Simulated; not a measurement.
BN: band-structure calculation

BN (P6₃/mmc, 4 atoms in the cell), computed with DFT, PBE, PAW with the program's default frozen-core files, scalar-relativistic, no spin polarisation.

The structure derives from an entry of the Crystallography Open Database. It belongs to a series of runs on one base structure; here: PAW files in place of LAPW. Figures and captions count atoms from 1; the log counts them from 0 in places.

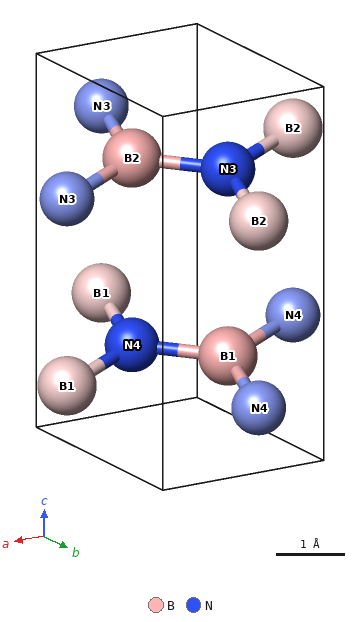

The structure as given in the input (ball-and-stick view of the cell of the calculation, seen at an oblique angle; neighbours outside the cell are drawn fainter; atoms are numbered from 1 in the order of the input). Near neighbours in the crystal (not all of them lie inside the picture): B has 3 N at 1.45 Å; N has 3 B at 1.45 Å.

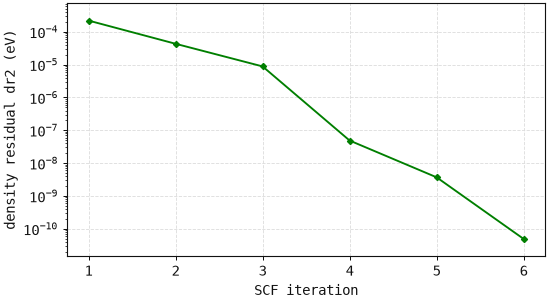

Convergence of the self-consistent field: density residual dr2 against the SCF iteration. The residual falls at every step.

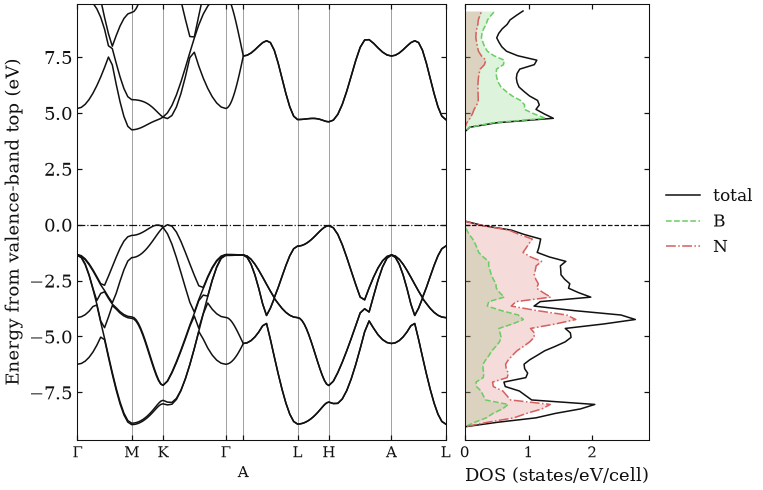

Band structure along Γ–M–K–Γ–A–L–H–A–L and density of states (projected on Löwdin-orthogonalised atomic shells), with energies from the valence-band top. There is a gap of 4.25 eV on this path, indirect, from between K and Γ to M.

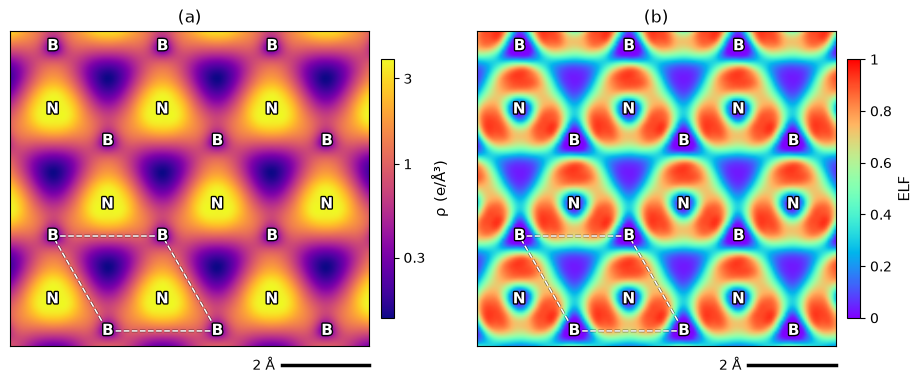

(a) valence pseudo-density; (b) electron localisation function on the (001) plane of the conventional cell. Atoms in the plane: B and N. Away from the nuclei the density in this plane falls to 0.14 e/Å³ at its lowest. The plotted fields are those of the smooth pseudo-waves, so they aren't physical inside the PAW spheres.

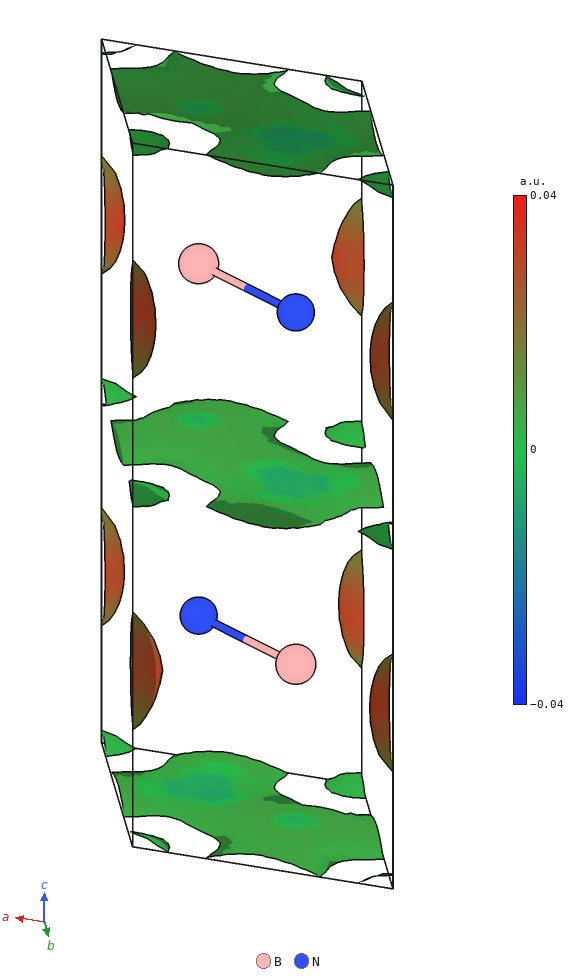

Non-covalent interaction (NCI) plot: the surface where the reduced density gradient is 0.5, for densities under 0.05 a.u., coloured by sign(λ₂)ρ; seen at an oblique angle. The outline is the cell set on symmetry axes. Between B on one side and B on the other: a weak, van der Waals-like contact (green) (×2); sheets between layers or molecules: weak, van der Waals-like contact (green) (×2); inside the ring or cage of B and N: steric crowding (red) (×2).

These pictures come from the run below.

**The input**
```yaml
crystal:
  lattice:
    - [2.5039917043, 0.0, 0.0]
    - [-1.2519958522, 2.1685204268, 0.0]
    - [0.0, 0.0, 6.6612]
  atoms:
    - { symbol: B, position: [0.3333333333, 0.6666666667, 0.25] }
    - { symbol: B, position: [0.6666666667, 0.3333333333, 0.75] }
    - { symbol: "N", position: [0.3333333333, 0.6666666667, 0.75] }
    - { symbol: "N", position: [0.6666666667, 0.3333333333, 0.25] }
kpoints:
  mp_grid: { grid: [11, 11, 4] }
  band_path:
    path:
      - [0.0, 0.0, 0.0]
      - [0.5, 0.0, 0.0]
      - [0.3333333333, 0.3333333333, 0.0]
      - [0.0, 0.0, 0.0]
      - [0.0, 0.0, 0.5]
      - [0.5, 0.0, 0.5]
      - [0.3333333333, 0.3333333333, 0.5]
      - [0.0, 0.0, 0.5]
      - [0.5, 0.0, 0.5]
    npoints: 14
scf:
  occupations: { method: fermi_dirac, width: 0.02 }
hamiltonian:
  xc: pbe
  pseudopotentials: { kind: paw }
output:
  forces: true
  stress: true
  eigenvalues: true
  efg: { contact_densities: true }
  populations: true
  bader: true
  dos: { projected: true, de: 0.2, e_range: [-14, 8] }
  write_density: true
  write_potential: true
  elf: true
  volumetric_format: npy
```

Launched with:
```bash
dft run input.yaml --threads 1 --pin off --max-ram 4096MiB --backend cpu --events-out ev --progress --plain --runs-dir out
```

**Log**
```
Engine: dft, x86_64-unknown-linux-gnu
Pseudopotentials: kind: paw
Pseudopotential: B, paw, valence charge 3, recommended cutoff 420 eV (normal), B.paw
Pseudopotential: N, paw, valence charge 5, recommended cutoff 420 eV (normal), N.paw
Functional definition: PBE
  parameter kappa = 0.804
  parameter beta = 0.06672455060314922
  exchange = pbe_x(kappa = kappa, mu = beta*pi^2/3)
  correlation = pbe_c(beta = beta)
Crystal: 4 atoms, lattice volume = 36.170 Å³
Basis set: ecut = 420 eV, 713 PW (Γ), exchange–correlation on 36×36×90 points (8 copies of the dense FFT grid, shifted against one another)
Bands: 12, of which v1, the nominal top of the filled ones, is band 8 counted from 1 (7 counted from 0)
Symmetry: 24 space group operations
Space group: P63/mmc (ITA 194), of the structure as read, at distance tolerance 3.3e-5 Å
k-points: 48 of 484
Non-local potential: B, projectors of the file, l = 0: 2, l = 1: 2, l = 2: 1
Non-local potential: N, projectors of the file, l = 0: 2, l = 1: 2, l = 2: 1
PAW form: soft (Blöchl's): semilocal exchange-correlation on the pseudo side does not see the compensation charge
PAW one-centre angular grid: B, 110 points (default); XC on 64 Gauss nodes
PAW one-centre angular grid: N, 110 points (default); XC on 64 Gauss nodes
Initial density: superposition of atomic densities (neutral atoms: chi_scale 0, normalization atom), corrected by the library's trained network
Initial wavefunctions: pseudopotential atomic-orbital guess
Functional: x = pbe(κ = 0.804, μ = 0.2195149727645171), c = pbe(β = 0.06672455060314922)
SCF iter   1: F=—  HF=-1084.807931 eV  |F-HF|=—  |Δ(HF+E_count)|=         —  Δρ=1.51e-3  dr2=2.20e-4  ethr=1.77e-3  ⟨swp⟩=6.4  Hψ=3587  notcnv=0
preconditioner: auto → none  [insulator: Δε(μ)=4.332 eV  Ē_g=15.837 eV  σ=0.020 eV  W_gap=1.00  n_scr=4 (ndim 8)  ℏωp=24.7 eV  f_vac=0.023  D(μ)=0.00/eV (n_scr^D=0)  ε∞_Penn≈3.4]
SCF iter   2: F=—  HF=-1084.808977 eV  |F-HF|=—  |Δ(HF+E_count)|=   1.05e-3  Δρ=7.52e-4  dr2=4.32e-5  ethr=1.38e-6  ⟨swp⟩=2.1  Hψ=1478  notcnv=0
SCF iter   3: F=—  HF=-1084.809264 eV  |F-HF|=—  |Δ(HF+E_count)|=   2.86e-4  Δρ=3.51e-4  dr2=8.82e-6  ethr=2.70e-7  ⟨swp⟩=2.0  Hψ=899  notcnv=0
iter 4 did not close the SCF: its close was put off for the readings that it lacked (scf_convergence_deferred on its scf_iter line)
SCF iter   4: F=-1084.809346 eV  HF=-1084.809346 eV  |F-HF|=2.22e-7  |Δ(HF+E_count)|=   8.20e-5  Δρ=1.94e-5  dr2=4.86e-8  ethr=5.51e-8  ⟨swp⟩=2.1  Hψ=954  notcnv=0
iter 5 did not close the SCF: its close was put off for the readings that it lacked (scf_convergence_deferred on its scf_iter line)
SCF iter   5: F=-1084.809346 eV  HF=-1084.809346 eV  |F-HF|=7.01e-9  |Δ(HF+E_count)|=   2.42e-7  Δρ=4.16e-6  dr2=3.68e-9  ethr=3.04e-10  ⟨swp⟩=2.0  Hψ=956  notcnv=0
SCF iter   6: F=-1084.809346 eV  HF=-1084.809346 eV  |F-HF|=1.66e-10  |Δ(HF+E_count)|=   8.84e-9  Δρ=5.16e-7  dr2=4.87e-11  ethr=2.30e-11  ⟨swp⟩=4.9  Hψ=3046  notcnv=0
SCF 1 converged in 6 iterations: F = -1084.809346 eV  dr2 = 4.87e-11
  greatest PAW one-centre occupation: 0.797 electrons in one spin orbital (limit 2), on the N atom at site 3 (counted from 0), in its partial waves of l = 0
NSCF: frozen V_eff on 113 k-points
SCF converged after 6 iterations
Free energy (F): -1084.809346 eV
Harris-Foulkes:  -1084.809346 eV  (|F-HF|=1.66e-10)
Internal energy: -1084.809346 eV  (E = F + TS)
E sigma→0 (E₀):  -1084.809346 eV
Fermi energy:    6.914579 eV
--- Per-component energies (eV) ---
  E_band       = -38.483448
  E_kinetic    = 366.916539
  E_local      = -696.310232  (includes V_loc(G=0)·N_el)
  E_nonlocal   = 115.662737
  E_hartree    = 224.896047
  E_xc         = -184.452426
  E_vxc        = -228.847017  (∫ρ·V_xc dr)
  E_paw        = -413.646929  (= ΣΔE_a)
  E_vpaw       = -45.697853  (= ΣTr[D̂ρ^β])
  E_aug_tail   = 0.000204  (compensation charges beyond the density's cutoff)
  E_ewald      = -497.875287
  E_smearing   = -0.000000  (= −TS)
  E_closure    = 0.000000  (closes the sum)
  Σ components = -1084.809346   (vs F -1084.809346, Δ=0.00e0)
--- Forces (eV/Å), atoms counted from 1 ---
  atom   1  B      0.00000000    -0.00000000     0.00000000
  atom   2  B     -0.00000000     0.00000000     0.00000000
  atom   3  N      0.00000000    -0.00000000     0.00000000
  atom   4  N     -0.00000000     0.00000000     0.00000000
  max |Σ_I F_I| component: 1.34e-16 eV/Å
--- Stress (GPa, compression-positive) ---
        3.560741      -0.000000       0.000000
       -0.000000       3.560741       0.000000
        0.000000       0.000000       2.838458
  P = ⅓ Tr σ = 3.3200 GPa (33.200 kbar)
--- PAW observables at the nuclei: V_zz in 10²¹ V/m², potentials from the cell's mean, atoms counted from 1 ---
  atom   1  B  V_zz =    +2.817469   η = 0.0000   by run symmetry: allowed
            electrostatic potential = -322.246061 V   contact ρ = 486.868059 e/Å³
  atom   2  B  V_zz =    +2.817469   η = 0.0000   by run symmetry: allowed
            electrostatic potential = -322.246061 V   contact ρ = 486.868059 e/Å³
  atom   3  N  V_zz =    -0.327162   η = 0.0000   by run symmetry: allowed
            electrostatic potential = -512.111870 V   contact ρ = 1411.217076 e/Å³
  atom   4  N  V_zz =    -0.327162   η = 0.0000   by run symmetry: allowed
            electrostatic potential = -512.111870 V   contact ρ = 1411.217076 e/Å³
--- Band table (eV; the first three rows and the last of 48) ---
  k-point 0: bands = ["-13.0801", "-12.7929", "-1.4869", "0.6055", "3.3831", "3.3831", "3.4179", "3.4179", "9.9557", "14.9918", "16.2893", "16.2893"]
  k-point 1: bands = ["-13.0402", "-12.8372", "-1.2315", "0.2271", "3.3885", "3.3885", "3.4134", "3.4134", "10.6484", "14.0936", "16.3068", "16.3068"]
  k-point 2: bands = ["-12.9409", "-12.9409", "-0.5599", "-0.5599", "3.4008", "3.4008", "3.4008", "3.4008", "12.3017", "12.3017", "16.3486", "16.3486"]
  k-point 47: bands = ["-9.3368", "-9.3368", "-3.3612", "-3.3612", "-2.0829", "-2.0829", "4.5980", "4.5980", "9.4195", "9.4195", "16.8853", "16.8853"]
--- Löwdin populations: 4 sites ---
  site symbol       q [e]
     0      B      2.6038
     1      B      2.6038
     2      N      5.3384
     3      N      5.3384
  spilling = 0.007229 (of n_electrons = 16.000000)
--- Bader charges: 4 sites ---
  site symbol  charge [e]  shift [e]
     0      B      2.2213     0.0005
     1      B      2.2213     0.0005
     2      N     -2.2213     0.0005
     3      N     -2.2212     0.0005
  estimated error of the sums over rays = 4.0e-4 e
```

**File bader_charges.tsv**
```
# site	symbol	x_ang	y_ang	z_ang	partial_charge_e	electrons	volume_ang3	relative_density_drop	shared_charge_e	partial_wave_shift_e
# quadrature_error_electrons = 4.0e-4
0	B	0.0000	1.4457	1.6653	2.22125	2.77875	2.14	-	2.22125	0.00048
1	B	1.2520	0.7228	4.9959	2.22125	2.77875	2.14	-	2.22125	0.00048
2	N	0.0000	1.4457	4.9959	-2.22125	9.22125	15.95	-	-2.22125	0.00048
3	N	1.2520	0.7228	1.6653	-2.22125	9.22125	15.95	-	-2.22125	0.00048
```

**File dos.tsv**
```
# E-E_F[eV]	g_bin_mean(E)[states/eV]	N(E)
# format = dft-dos/2
# fermi_ev = 6.914579
# fermi_mp_grid = 11 11 4
# fermi_mp_shift = 0 0 0
# g_bin_mean(E): the states in a bin one row spacing wide, centred on E, divided by that spacing. States that the method places at a single energy (under output.dos.method: tetrahedron, those of a tetrahedron whose four corners have one energy) are counted whole in the row whose bin holds that energy (on the edge of two bins, in the lower row). The sum of g_bin_mean over a run of rows, times the row spacing, is the number of states from half a spacing under the first of them to half a spacing over the last (a plain sum, not the trapezoid rule).
-14.000000	0.000000e0	4.000000e0
-13.800000	0.000000e0	4.000000e0
-13.600000	0.000000e0	4.000000e0
-13.400000	0.000000e0	4.000000e0
-13.200000	0.000000e0	4.000000e0
-13.000000	0.000000e0	4.000000e0
-12.800000	0.000000e0	4.000000e0
-12.600000	0.000000e0	4.000000e0
-12.400000	0.000000e0	4.000000e0
-12.200000	0.000000e0	4.000000e0
-12.000000	0.000000e0	4.000000e0
-11.800000	0.000000e0	4.000000e0
-11.600000	0.000000e0	4.000000e0
-11.400000	0.000000e0	4.000000e0
-11.200000	0.000000e0	4.000000e0
-11.000000	5.055981e-1	4.000165e0
-10.800000	1.114020e0	4.216003e0
-10.600000	1.421820e0	4.451280e0
-10.400000	1.814239e0	4.782047e0
-10.200000	2.038760e0	5.204947e0
-10.000000	1.048003e0	5.488642e0
-9.800000	9.514502e-1	5.685200e0
-9.600000	8.553875e-1	5.869284e0
-9.400000	6.334580e-1	6.013722e0
-9.200000	6.126460e-1	6.138332e0
-9.000000	9.568206e-1	6.275918e0
-8.800000	9.852687e-1	6.489810e0
-8.600000	9.378390e-1	6.682608e0
-8.400000	9.284587e-1	6.867225e0
-8.200000	1.019074e0	7.058970e0
-8.000000	1.137377e0	7.276255e0
-7.800000	1.252178e0	7.512859e0
-7.600000	1.419851e0	7.780511e0
-7.400000	1.574298e0	8.079573e0
-7.200000	1.666135e0	8.407471e0
-7.000000	1.655225e0	8.740494e0
-6.800000	1.575448e0	9.062031e0
-6.600000	2.179162e0	9.418953e0
-6.400000	2.674712e0	9.915961e0
-6.200000	2.450361e0	1.044431e1
-6.000000	1.705494e0	1.088218e1
-5.800000	1.085594e0	1.113714e1
-5.600000	1.182946e0	1.134597e1
-5.400000	1.975725e0	1.164476e1
-5.200000	1.784508e0	1.206425e1
-5.000000	1.626414e0	1.239034e1
-4.800000	1.646200e0	1.271840e1
-4.600000	1.565626e0	1.304328e1
-4.400000	1.507958e0	1.334754e1
-4.200000	1.504951e0	1.364524e1
-4.000000	1.498521e0	1.395057e1
-3.800000	1.583843e0	1.424904e1
-3.600000	1.322197e0	1.455980e1
-3.400000	1.134875e0	1.478882e1
-3.200000	1.158934e0	1.502328e1
-3.000000	1.174718e0	1.525498e1
-2.800000	1.189457e0	1.549405e1
-2.600000	9.343197e-1	1.570761e1
-2.400000	7.256857e-1	1.587595e1
-2.200000	2.844436e-1	1.598819e1
-2.000000	0.000000e0	1.600000e1
-1.800000	0.000000e0	1.600000e1
-1.600000	0.000000e0	1.600000e1
-1.400000	0.000000e0	1.600000e1
-1.200000	0.000000e0	1.600000e1
-1.000000	0.000000e0	1.600000e1
-0.800000	0.000000e0	1.600000e1
-0.600000	0.000000e0	1.600000e1
-0.400000	0.000000e0	1.600000e1
-0.200000	0.000000e0	1.600000e1
0.000000	0.000000e0	1.600000e1
0.200000	0.000000e0	1.600000e1
0.400000	0.000000e0	1.600000e1
0.600000	0.000000e0	1.600000e1
0.800000	0.000000e0	1.600000e1
1.000000	0.000000e0	1.600000e1
1.200000	0.000000e0	1.600000e1
1.400000	0.000000e0	1.600000e1
1.600000	0.000000e0	1.600000e1
1.800000	0.000000e0	1.600000e1
2.000000	0.000000e0	1.600000e1
2.200000	7.495174e-2	1.600027e1
2.400000	4.986100e-1	1.605555e1
2.600000	1.388186e0	1.626052e1
2.800000	1.242798e0	1.652098e1
3.000000	1.115840e0	1.675244e1
3.200000	1.167884e0	1.697846e1
3.400000	1.140158e0	1.721769e1
3.600000	1.013773e0	1.743032e1
3.800000	9.280302e-1	1.762308e1
4.000000	8.490069e-1	1.780022e1
4.200000	8.193579e-1	1.796621e1
4.400000	8.073819e-1	1.812859e1
4.600000	8.187498e-1	1.829044e1
4.800000	8.609233e-1	1.845716e1
5.000000	1.089219e0	1.864726e1
5.200000	1.129168e0	1.888120e1
5.400000	8.277021e-1	1.907917e1
5.600000	6.530353e-1	1.922205e1
5.800000	5.793119e-1	1.934446e1
6.000000	5.352843e-1	1.945503e1
6.200000	4.995684e-1	1.955783e1
6.400000	5.313564e-1	1.965949e1
6.600000	5.851693e-1	1.977131e1
6.800000	6.630632e-1	1.989501e1
7.000000	7.082580e-1	2.003438e1
7.200000	8.064808e-1	2.018076e1
7.400000	9.120262e-1	2.035710e1
7.600000	9.291480e-1	2.054147e1
7.800000	1.113883e0	2.073520e1
8.000000	1.344137e0	2.099068e1
```

**File populations.tsv**
```
# site	symbol	l	j	q
# orbitals = lowdin
# n_electrons = 16.000000
# spilling = 0.007229
0	B	0_2S	-	0.625296
0	B	1_2P	-	1.978510
1	B	0_2S	-	0.625296
1	B	1_2P	-	1.978510
2	N	0_2S	-	1.150837
2	N	1_2P	-	4.187524
3	N	0_2S	-	1.150837
3	N	1_2P	-	4.187524
```

**File rho_z.tsv**
```
# z_ang	rho[e/angstrom^3]
# format = dft-planar-average/11
# lattice	2.503991704	0.000000000	0.000000000
# lattice	-1.251995852	2.168520427	0.000000000
# lattice	0.000000000	0.000000000	6.661200000
# sites	4
# site	5	-0.000000000	1.445680285	1.665300000
# site	5	1.251995852	0.722840142	4.995900000
# site	7	-0.000000000	1.445680285	4.995900000
# site	7	1.251995852	0.722840142	1.665300000
0.000000	2.945895e-2
0.148027	3.318552e-2
0.296053	4.547003e-2
0.444080	6.963125e-2
0.592107	1.117083e-1
0.740133	1.808800e-1
0.888160	2.910950e-1
1.036187	4.588028e-1
1.184213	6.922930e-1
1.332240	9.570924e-1
1.480267	1.170964e0
1.628293	1.270326e0
1.776320	1.236880e0
1.924347	1.075583e0
2.072373	8.254268e-1
2.220400	5.679773e-1
2.368427	3.667803e-1
2.516453	2.298328e-1
2.664480	1.421495e-1
2.812507	8.795015e-2
2.960533	5.575256e-2
3.108560	3.810890e-2
3.256587	3.037169e-2
3.404613	3.037169e-2
3.552640	3.810890e-2
3.700667	5.575256e-2
3.848693	8.795015e-2
3.996720	1.421495e-1
4.144747	2.298328e-1
4.292773	3.667803e-1
4.440800	5.679773e-1
4.588827	8.254268e-1
4.736853	1.075583e0
4.884880	1.236880e0
5.032907	1.270326e0
5.180933	1.170964e0
5.328960	9.570924e-1
5.476987	6.922930e-1
5.625013	4.588028e-1
5.773040	2.910950e-1
5.921067	1.808800e-1
6.069093	1.117083e-1
6.217120	6.963125e-2
6.365147	4.547003e-2
6.513173	3.318552e-2
```

**Key numbers**

| quantity | value |
| --- | --- |
| outcome | converged |
| space group (tolerance 0.01 Å) | P6₃/mmc (194) |
| electrons treated | 16 |
| free energy | −1084.8093 eV |
| Fermi energy | 6.915 eV |
| gap on the k-point mesh | 4.34 eV |
| pressure | 3.32 GPa |
| field gradient V_zz (10²¹ V/m²) | B 2.82, B 2.82, N −0.33, N −0.33 |
| largest force (length of the vector) | under 0.001 eV/Å |
| hardware | 1 thread of Intel Xeon (Sapphire Rapids), 64 GiB of memory available, shared host |
| wall time | 37 s |
| peak memory | 0.38 GiB |
